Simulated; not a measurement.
**Two runs on Cu**

System: Cu (2 atoms in the cell).
Method of run A: DFT, PBE, dispersion d4, plane waves, PAW, no spin polarisation.

The structure derives from a Materials Project entry. Text and figures count atoms from 1; the logs count them from 0 in places.

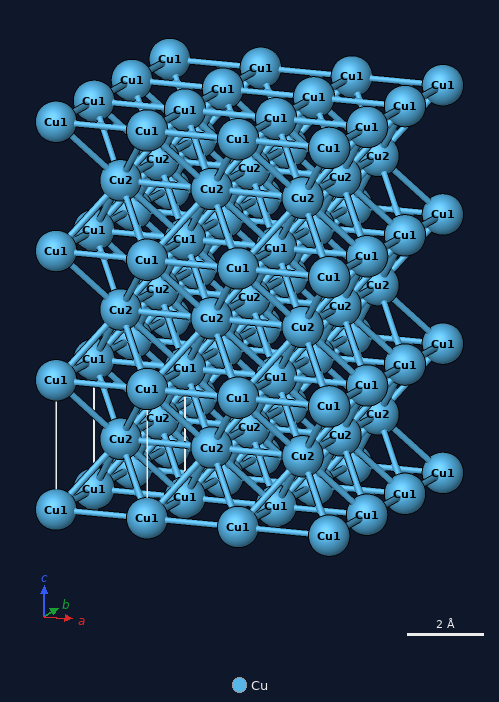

The input geometry (ball-and-stick view of the cell of the calculation, repeated 3 × 3 × 3, seen slightly off an axis; atoms are numbered from 1 in the order of the input). Near neighbours in the crystal (not all of them lie inside the picture): Cu has 12 Cu at 2.56 to 2.62 Å.

The input, run A:
```yaml
crystal:
  lattice:
    - [1.8511994332, 1.8511994332, 0.0]
    - [-1.8511994332, 1.8511994332, 0.0]
    - [0.0, 0.0, 3.5265599317]
  atoms:
    - { symbol: Cu, position: [0.0, 0.0, 0.0] }
    - { symbol: Cu, position: [0.5, 0.5, 0.5] }
basis:
  ecutwfc: 420
kpoints:
  mp_grid: { grid: [20, 20, 14] }
hamiltonian:
  xc: pbe
  dispersion: d4
scf:
  occupations: { method: gaussian, width: 0.1 }
output:
  forces: true
  eigenvalues: true
  stress: true
```

Command:
```bash
dft run input.yaml --threads 1 --pin off --max-ram 2560MiB --backend cpu --events-out ev --progress --plain --runs-dir out
```

Hardware: 1 thread of Arm Neoverse V1, 24 GiB of memory available, shared host.

Output, shortened to warnings, some set-up lines, iterations and results (run A):
```
Basis set: ecut = 420 eV, 487 PW (Γ), exchange–correlation on 36×36×48 points (8 copies of the dense FFT grid, shifted against one another)
Symmetry: 32 space group operations
k-points: 528 of 5600
Initial density: superposition of atomic densities (neutral atoms: chi_scale 0, normalization atom), corrected by the library's trained network
[...]
SCF iter   1: F=—  HF=-13251.441396 eV  |F-HF|=—  |Δ(HF+E_count)|=         —  Δρ=7.07e-4  dr2=2.79e-5  ethr=1.77e-3  ⟨swp⟩=4.9  Hψ=44266  notcnv=0
SCF iter   2: F=—  HF=-13251.441669 eV  |F-HF|=—  |Δ(HF+E_count)|=   2.73e-4  Δρ=5.01e-4  dr2=2.44e-5  ethr=7.33e-8  ⟨swp⟩=3.0  Hψ=33231  notcnv=0
SCF iter   3: F=—  HF=-13251.441697 eV  |F-HF|=—  |Δ(HF+E_count)|=   2.72e-5  Δρ=1.82e-4  dr2=2.13e-6  ethr=6.41e-8  ⟨swp⟩=2.0  Hψ=17669  notcnv=0
SCF iter   4: F=-13251.441701 eV  HF=-13251.441701 eV  |F-HF|=1.48e-7  |Δ(HF+E_count)|=   4.04e-6  Δρ=3.14e-5  dr2=7.42e-8  ethr=5.59e-9  ⟨swp⟩=2.0  Hψ=17888  notcnv=0
SCF iter   5: F=-13251.441701 eV  HF=-13251.441701 eV  |F-HF|=1.24e-9  |Δ(HF+E_count)|=   1.59e-7  Δρ=3.23e-6  dr2=4.17e-10  ethr=1.95e-10  ⟨swp⟩=2.0  Hψ=17052  notcnv=0
SCF iter   6: F=-13251.441701 eV  HF=-13251.441701 eV  |F-HF|=1.82e-12  |Δ(HF+E_count)|=   1.41e-9  Δρ=2.84e-7  dr2=1.03e-11  ethr=1.10e-12  ⟨swp⟩=2.3  Hψ=37715  notcnv=0
SCF 1 converged in 6 iterations: F = -13251.441701 eV  dr2 = 1.03e-11
SCF converged after 6 iterations
Free energy (F): -13251.441701 eV
Harris-Foulkes:  -13251.441701 eV  (|F-HF|=1.82e-12)
Internal energy: -13251.438462 eV  (E = F + TS)
E sigma→0 (E₀):  -13251.440081 eV
Entropy (-TS):   -0.003239 eV (-1.619 meV/atom)
Fermi energy:    16.297645 eV
--- Per-component energies (eV) ---
  E_band       = -734.967186
  E_kinetic    = 599.328181
  E_local      = -8185.650052  (includes V_loc(G=0)·N_el)
  E_nonlocal   = 780.084627
  E_hartree    = 3603.262788
  E_xc         = -178.774077
  E_vxc        = -230.679426  (∫ρ·V_xc dr)
  E_paw        = -3326.230553  (= ΣΔE_a)
  E_vpaw       = -904.576883  (= ΣTr[D̂ρ^β])
  E_aug_tail   = 0.000491  (compensation charges beyond the density's cutoff)
  E_ewald      = -6542.362268
  E_disp       = -1.097600  (pairwise vdW)
  E_smearing   = -0.003239  (= −TS)
  E_closure    = -0.000000  (closes the sum)
  Σ components = -13251.441701   (vs F -13251.441701, Δ=0.00e0)
--- Forces (eV/Å), atoms counted from 1 ---
  atom   1  Cu     0.00000000     0.00000000     0.00000000
  atom   2  Cu    -0.00000000     0.00000000     0.00000000
  max |Σ_I F_I| component: 5.76e-29 eV/Å
--- Stress (GPa, compression-positive) ---
       -8.919802       0.000000       0.000000
        0.000000      -8.919802       0.000000
        0.000000       0.000000      -6.726161
  P = ⅓ Tr σ = -8.1886 GPa (-81.886 kbar)
```

The input of run B differs as follows (lines with − go, lines with + come):
```diff
-    - [1.8511994332, 1.8511994332, 0.0]
-    - [-1.8511994332, 1.8511994332, 0.0]
-    - [0.0, 0.0, 3.5265599317]
+    - [1.8149014051, 1.8149014051, 0.0]
+    - [-1.8149014051, 1.8149014051, 0.0]
+    - [0.0, 0.0, 3.6298028102]
-  dispersion: d4
```

How does run B compare with run A?

The total energies belong to different models, so their difference says nothing on which is more stable or more accurate. The pressure goes from −8.19 to −0.01 GPa. The volume per atom goes from 12.09 to 11.96 Å³. The number of SCF iterations is the same. The plane waves at Γ go from 487 to 481.

Output, shortened to warnings, some set-up lines, iterations and results (run B):
```
Basis set: ecut = 420 eV, 481 PW (Γ), exchange–correlation on 36×36×50 points (8 copies of the dense FFT grid, shifted against one another)
Symmetry: 32 space group operations
k-points: 528 of 5600
Initial density: superposition of atomic densities (neutral atoms: chi_scale 0, normalization atom), corrected by the library's trained network
[...]
SCF iter   1: F=—  HF=-13250.350059 eV  |F-HF|=—  |Δ(HF+E_count)|=         —  Δρ=7.84e-4  dr2=4.48e-5  ethr=1.77e-3  ⟨swp⟩=4.9  Hψ=44157  notcnv=0
SCF iter   2: F=—  HF=-13250.350389 eV  |F-HF|=—  |Δ(HF+E_count)|=   3.30e-4  Δρ=5.46e-4  dr2=3.21e-5  ethr=1.18e-7  ⟨swp⟩=3.0  Hψ=32289  notcnv=0  defer=1
SCF iter   3: F=—  HF=-13250.350420 eV  |F-HF|=—  |Δ(HF+E_count)|=   3.16e-5  Δρ=2.55e-4  dr2=7.14e-6  ethr=8.45e-8  ⟨swp⟩=2.0  Hψ=17866  notcnv=0  defer=1
SCF iter   4: F=—  HF=-13250.350419 eV  |F-HF|=—  |Δ(HF+E_count)|=   1.53e-6  Δρ=3.11e-5  dr2=8.68e-8  ethr=1.88e-8  ⟨swp⟩=2.0  Hψ=17528  notcnv=0  defer=1
SCF iter   5: F=-13250.350419 eV  HF=-13250.350419 eV  |F-HF|=9.94e-9  |Δ(HF+E_count)|=   8.76e-8  Δρ=6.54e-6  dr2=1.23e-9  ethr=2.29e-10  ⟨swp⟩=2.1  Hψ=18484  notcnv=0  …
SCF iter   6: F=-13250.350419 eV  HF=-13250.350419 eV  |F-HF|=7.28e-12  |Δ(HF+E_count)|=   1.08e-8  Δρ=5.74e-7  dr2=3.55e-11  ethr=3.24e-12  ⟨swp⟩=2.3  Hψ=39164  notcnv=0
SCF 1 converged in 6 iterations: F = -13250.350419 eV  dr2 = 3.55e-11
SCF converged after 6 iterations
Free energy (F): -13250.350419 eV
Harris-Foulkes:  -13250.350419 eV  (|F-HF|=7.28e-12)
Internal energy: -13250.347077 eV  (E = F + TS)
E sigma→0 (E₀):  -13250.348748 eV
Entropy (-TS):   -0.003342 eV (-1.671 meV/atom)
Fermi energy:    16.508005 eV
--- Per-component energies (eV) ---
  E_band       = -727.386418
  E_kinetic    = 599.592532
  E_local      = -8145.812839  (includes V_loc(G=0)·N_el)
  E_nonlocal   = 779.792889
  E_hartree    = 3586.987752
  E_xc         = -178.966974
  E_vxc        = -230.942848  (∫ρ·V_xc dr)
  E_paw        = -3325.920270  (= ΣΔE_a)
  E_vpaw       = -903.992643  (= ΣTr[D̂ρ^β])
  E_aug_tail   = 0.000488  (compensation charges beyond the density's cutoff)
  E_ewald      = -6566.020655
  E_smearing   = -0.003342  (= −TS)
  E_closure    = 0.000000  (closes the sum)
  Σ components = -13250.350419   (vs F -13250.350419, Δ=0.00e0)
--- Forces (eV/Å), atoms counted from 1 ---
  atom   1  Cu     0.00000000    -0.00000000     0.00000000
  atom   2  Cu    -0.00000000    -0.00000000     0.00000000
  max |Σ_I F_I| component: 2.12e-29 eV/Å
--- Stress (GPa, compression-positive) ---
        0.051794       0.000000       0.000000
       -0.000000       0.051794       0.000000
        0.000000       0.000000      -0.142548
  P = ⅓ Tr σ = -0.0130 GPa (-0.130 kbar)
```

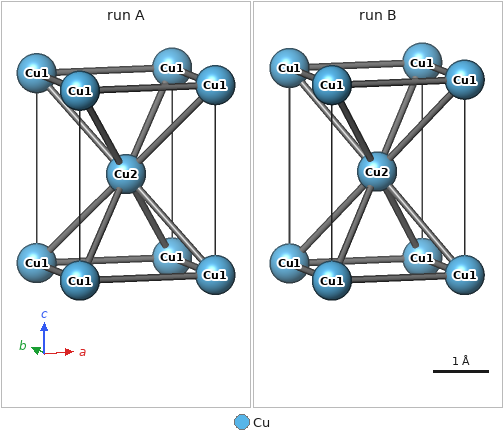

The two input geometries at one scale (ball-and-stick view of the cell of the calculation, seen slightly off an axis). The atoms keep their places relative to the cell (all moves are under 0.005 Å). The volume changes by −1.1 %, with a = b 2.618 → 2.567 Å (−2.0 %), c 3.527 → 3.630 Å (+2.9 %). Among the contacts that change: Cu1–Cu1 2.618 → 2.567 Å, Cu1–Cu2 2.557 → 2.567 Å.

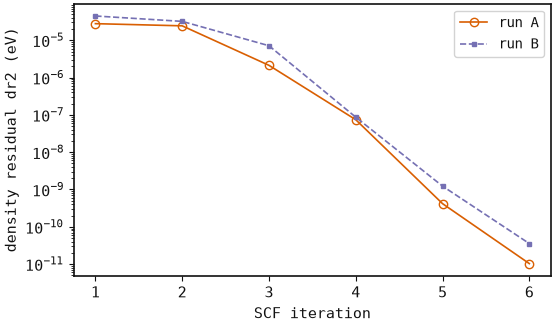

Convergence of the two runs: density residual dr2 against the SCF iteration. Run A takes 6 iterations in all, and run B takes 6.

The two runs side by side:

```csv
quantity,run A,run B
outcome,converged,converged
free energy per atom (eV),−6625.7209,−6625.1752
"energy per atom, smearing taken to zero (eV)",−6625.7200,−6625.1744
gap on the mesh (eV),0.00,0.00
pressure (GPa),−8.19,−0.01
volume per atom (Å³),12.09,11.96
largest force (eV/Å),0.000,0.000
SCF iterations,6,6
irreducible k-points,528,528
plane waves at Γ,487,481
wall time (shared host),14 s,15 s
```

For run A: The cell is under a tension of 8.2 GPa at this level, so it is not at its volume of zero pressure.
